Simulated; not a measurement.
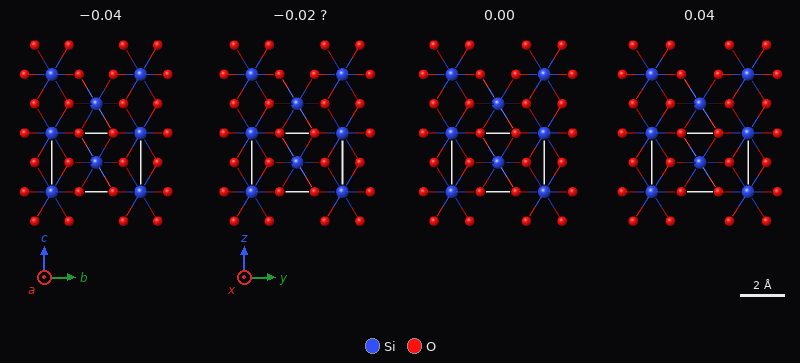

A scan of a crystal of SiO$_{2}$ (P4_2/mnm): the cell is strained along y alone, with the atoms kept at their fractional coordinates. x, y and z are the Cartesian axes of the input. The picture is a ball-and-stick view of the cell of the calculation, repeated 2 × 1 × 2 with one cell outlined, seen along the a axis.

The calculation used an electronic-structure code, DFT PBE, scalar-relativistic, plane waves, PAW. (plane-wave cutoff 420 eV; k-point mesh 6 × 6 × 8; occupations gaussian; smearing width 0.05 eV; no spin polarisation). Energies (free energies at the smearing named) are counted from the relaxed crystal.

| strain | E − E(ref) (meV/atom) |
| --- | --- |
| −0.040 | 20.7 |
| −0.030 | 11.5 |
| −0.020 | ? |
| −0.010 | 1.2 |
| 0.000 | 0.0 |
| 0.010 | 1.2 |
| 0.020 | 4.7 |
| 0.030 | 10.5 |
| 0.035 | 14.2 |
| 0.040 | 18.4 |

Fill in the missing row.

A straight line between the two neighbours gives 6.3 meV/atom. A cubic through the four nearest rows (−0.040, −0.030, −0.010, 0.000) gives, with Lagrange weights, (−0.1667)(20.7) + (0.6667)(11.5) + (0.6667)(1.2) + (−0.1667)(0.0) = 5.0 meV/atom. The calculation gives 5.0 meV/atom, so the cubic is right to the digits shown and the straight line 1.3 meV/atom too high, as the curve bends upwards here.

The whole profile:

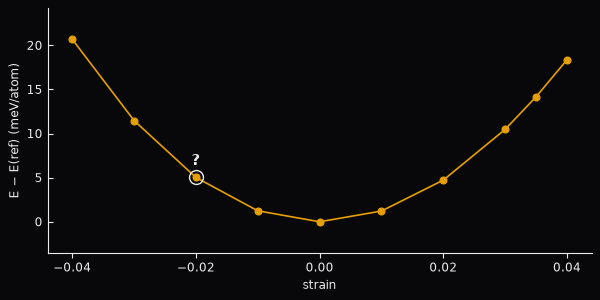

Timing: 10 of the runs behind this (PBE single point; inputs of 6 atoms) took 10 to 15 s of wall time each (median 11 s), on one thread of AMD EPYC 7571. Launch command: `dft run input.yaml --threads 1 --pin off --max-ram 2560MiB --backend cpu --events-out ev --progress --plain --runs-dir out`. The hosts were shared with other jobs. The program was a development build.
